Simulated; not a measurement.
**A series of single points on Al**

System: Al (P6₃/mmc, 2 atoms in the cell).
Method: DFT r2SCAN, scalar-relativistic, plane waves, PAW, no spin polarisation.

The 5 runs differ only in the geometry, by a strain of the cell at fixed fractional positions. Against run 3, the strain is εzz = η. The structure derives from a Materials Project entry.

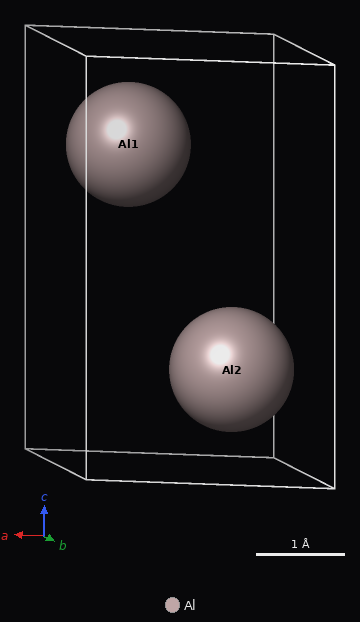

Figure 1. The structure of run 3 (spheres-only view of the cell of the calculation, seen at an oblique angle; atoms are numbered from 1 in the order of the input). An atom can appear more than once, as a periodic image.

## Input of run 3
```yaml
crystal:
  lattice:
    - [2.9530781191, 0.0, 0.0]
    - [-1.4765390595, 2.5574406705, 0.0]
    - [0.0, 0.0, 4.86685]
  atoms:
    - { symbol: Al, position: [0.6666666667, 0.3333333333, 0.75] }
    - { symbol: Al, position: [0.3333333333, 0.6666666667, 0.25] }
basis:
  ecutwfc: 500
kpoints:
  mp_grid: { grid: [18, 18, 10] }
hamiltonian:
  xc: r2scan
scf:
  occupations: { method: gaussian, width: 0.15 }
output:
  forces: true
  stress: true
  eigenvalues: true
```

Command:
```bash
dft run input.yaml --threads 1 --pin off --max-ram 2560MiB --backend cpu --events-out ev --progress --plain --runs-dir out
```

Lattice vectors (Å) and fractional positions of run 3:
```
   2.953078    0.000000    0.000000
  -1.476539    2.557441    0.000000
   0.000000    0.000000    4.866850
Al  0.666667  0.333333  0.750000
Al  0.333333  0.666667  0.250000
```

Run 2 differs from it as follows:
```diff
-    - [0.0, 0.0, 4.86685]
+    - [0.0, 0.0, 4.74517875]
```

## Results, with one run withheld

| run | strain parameter η (%) | free energy per atom, from the lowest run given (meV) | pressure (GPa) |
| --- | --- | --- | --- |
| 1 | −5.0000 | 0.00 | −6.17 |
| 2 | −2.5000 | ? | ? |
| 3 | 0.0000 | 39.94 | −8.91 |
| 4 | 2.5000 | 66.80 | −9.88 |
| 5 | 5.0000 | 95.98 | −10.58 |

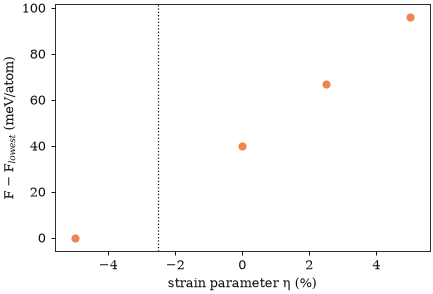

Figure 2. Free energy per atom of the runs given; the dotted line marks run 2.

Fit the runs given and predict run 2.

A quadratic polynomial in the coordinate, fitted to the 4 runs given, misses them by at most 0.50 meV per atom. With x = η − 0.6250, it reads F = 46.447 + 10.01 x + 0.3096 x² (meV per atom). At run 2 it gives 18.19 meV per atom, and the run itself gives 16.47. The fit has no minimum inside this range.

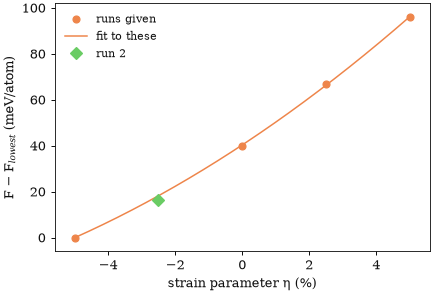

Figure 3. The fit and the withheld run.

## Output, shortened to warnings, some set-up lines, iterations and results (run 2)
```
Basis set: ecut = 500 eV, 941 PW (Γ), exchange–correlation on 96×96×144 points (64 copies of the dense FFT grid, shifted against one another)
Symmetry: 24 space group operations
k-points: 222 of 3240
Initial density: superposition of atomic densities (neutral atoms: chi_scale 0, normalization atom), corrected by the library's trained network
[...]
SCF iter   1: F=—  HF=-1080.628496 eV  |F-HF|=—  |Δ(HF+E_count)|=         —  Δρ=4.02e-3  dr2=6.79e-3  dr2_τ=5.76e-3  ethr=1.77e-3  ⟨swp⟩=5.2  Hψ=12484  notcnv=0
SCF iter   2: F=—  HF=-1080.642730 eV  |F-HF|=—  |Δ(HF+E_count)|=   1.42e-2  Δρ=3.23e-3  dr2=4.38e-3  dr2_τ=9.40e-6  ethr=1.13e-4  ⟨swp⟩=2.4  Hψ=4032  notcnv=0
SCF iter   3: F=—  HF=-1080.642014 eV  |F-HF|=—  |Δ(HF+E_count)|=   7.16e-4  Δρ=3.26e-4  dr2=3.10e-5  dr2_τ=1.35e-6  ethr=7.30e-5  ⟨swp⟩=1.0  Hψ=1507  notcnv=0
SCF iter   4: F=—  HF=-1080.642051 eV  |F-HF|=—  |Δ(HF+E_count)|=   3.68e-5  Δρ=1.03e-4  dr2=2.24e-6  dr2_τ=1.01e-7  ethr=5.16e-7  ⟨swp⟩=2.0  Hψ=2189  notcnv=0
SCF iter   5: F=-1080.642055 eV  HF=-1080.642055 eV  |F-HF|=7.99e-10  |Δ(HF+E_count)|=   4.16e-6  Δρ=1.26e-5  dr2=6.46e-8  dr2_τ=4.54e-10  ethr=3.74e-8  ⟨swp⟩=2.0  Hψ=2183  …
SCF iter   6: F=-1080.642055 eV  HF=-1080.642055 eV  |F-HF|=2.95e-10  |Δ(HF+E_count)|=   2.51e-9  Δρ=1.04e-6  dr2=3.34e-10  dr2_τ=3.41e-12  ethr=1.08e-9  ⟨swp⟩=2.9  Hψ=6141  …
SCF 1 converged in 6 iterations: F = -1080.642055 eV  dr2 = 3.34e-10
SCF converged after 6 iterations
Free energy (F): -1080.642055 eV
Harris-Foulkes:  -1080.642055 eV  (|F-HF|=2.95e-10)
Internal energy: -1080.631482 eV  (E = F + TS)
E sigma→0 (E₀):  -1080.636768 eV
Entropy (-TS):   -0.010573 eV (-5.287 meV/atom)
Fermi energy:    7.143919 eV
--- Per-component energies (eV) ---
  E_band       = 16.004803
  E_kinetic    = 43.411461
  E_local      = 18.016801  (includes V_loc(G=0)·N_el)
  E_nonlocal   = 18.921744
  E_hartree    = 0.186762
  E_xc         = -72.177747
  E_vxc        = -60.698883  (∫ρ·V_xc dr)
  E_paw        = -945.839253  (= ΣΔE_a)
  E_vpaw       = -6.469219  (= ΣTr[D̂ρ^β])
  E_aug_tail   = -0.000001  (compensation charges beyond the density's cutoff)
  E_vtau       = 2.449375  (kinetic-family band-sum trace: ∫τ·v_τ [+ j·A + Jᵃ·Aᵃ] dr)
  E_ewald      = -143.031032
  E_core_change = -0.120216  (= ΣΔE_core)
  E_smearing   = -0.010573  (= −TS)
  E_closure    = 0.000000  (closes the sum)
  Σ components = -1080.642055   (vs F -1080.642055, Δ=0.00e0)
--- Forces (eV/Å), atoms counted from 1 ---
  atom   1  Al    -0.00000000     0.00000000     0.00000000
  atom   2  Al     0.00000000    -0.00000000     0.00000000
  max |Σ_I F_I| component: 2.31e-18 eV/Å
--- Stress (GPa, compression-positive) ---
       -8.044903       0.000000       0.000000
        0.000000      -8.044903       0.000000
        0.000000       0.000000      -7.053821
  P = ⅓ Tr σ = -7.7145 GPa (-77.145 kbar)
```

Cost: 5 timed runs behind this (r2SCAN single point; inputs of 2 atoms) needed 15 to 16 s of wall time each (median 16 s), on one thread of Intel Xeon at 2.5 GHz (Skylake/Cascade Lake). The hosts were shared with other jobs. The program was a development build.
